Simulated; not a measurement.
**ZrO₂: density, localisation and related maps**

```
CELL_PARAMETERS angstrom
3.57518 0.00000 0.00000
0.00000 3.57518 0.00000
0.00000 0.00000 5.13648
ATOMIC_POSITIONS crystal
Zr 0.00000 0.00000 0.00000
Zr 0.50000 0.50000 0.50000
O 0.00000 0.50000 0.20389
O 0.00000 0.50000 0.70389
O 0.50000 0.00000 0.29611
O 0.50000 0.00000 0.79611
```

Space group P4₂/nmc; computed pressure about −3 GPa in this cell.

Theory: DFT, LDA, PAW with the program's default frozen-core files, scalar-relativistic; relaxation of atoms.

Core electrons are frozen (PAW), and the valence fields are smoothed inside the atomic spheres.

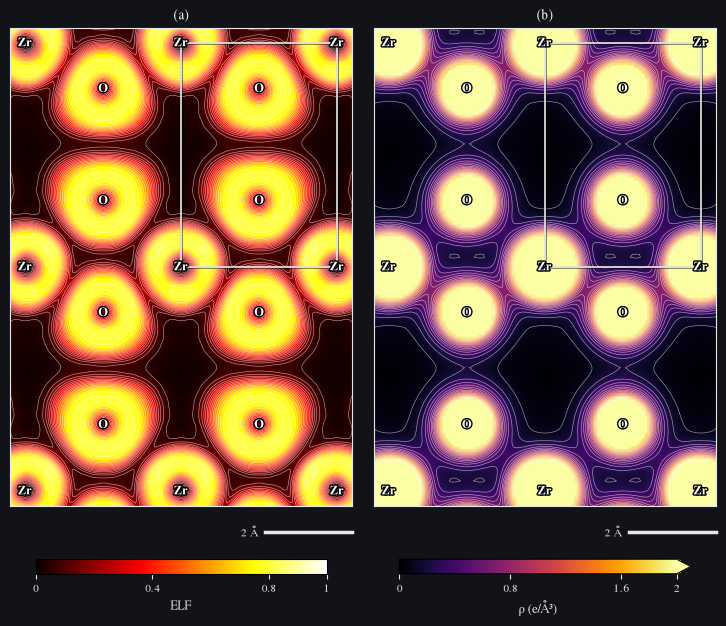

Figure 1. (a) ELF; (b) valence charge density (pseudo) on the (010) plane of the conventional cell.

**What do the fields say about this system?**

- The plane passes through Zr and O nuclei.
- Zr–O (2.07 Å): ρ is about 0.73 e/Å³ halfway; the ELF peaks at about 0.85 in the valence shell of O, 0.6 Å from its nucleus, and drops to about 0.25 between the two atoms: no shared electron pair shows on this line.
- Zr–O (2.35 Å): ρ is about 0.37 e/Å³ halfway; the ELF peaks at about 0.85 in the valence shell of O, 0.6 Å from its nucleus, and drops to about 0.15 between the two atoms (no shared electron pair shows on this line).
- Between the atoms the lowest density in this plane is 0.03 e/Å³.
- The features right at Zr lie inside the PAW spheres, where the map follows smoothed inner orbitals and isn't to be read closely.

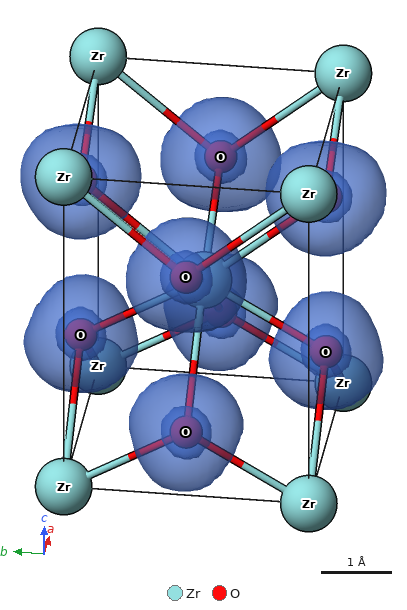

Figure 2. Isosurface of the electron localisation function at 0.7 (blue), seen at an oblique angle. Only the valence region is drawn (cores and ρ < 0.01 e/Å³ removed). Sticks mark near contacts.

**Where are the electrons localised?**

The surface consists of four regions wrapped around O (the valence shell of each), counted in one cell of 6 atoms. Regions shared between cells count once.

**Does the calculation make it a metal, or give it a gap?**

It is gapped, with a Kohn–Sham gap of 4.0 eV on the k-point mesh (the band edges may lie off the mesh, which would make the gap smaller).

Time and hardware: the LDA relaxation behind this (6 atoms in its input) took 5.3 s of wall time on 2 threads of Arm Neoverse V2, with a peak memory of 0.36 GiB. Command: `dft run input.yaml --threads 2 --pin off --max-ram 6144MiB --backend cpu --events-out ev --progress --plain --runs-dir out`. The host was shared, so the time is rough. The program was a development build.
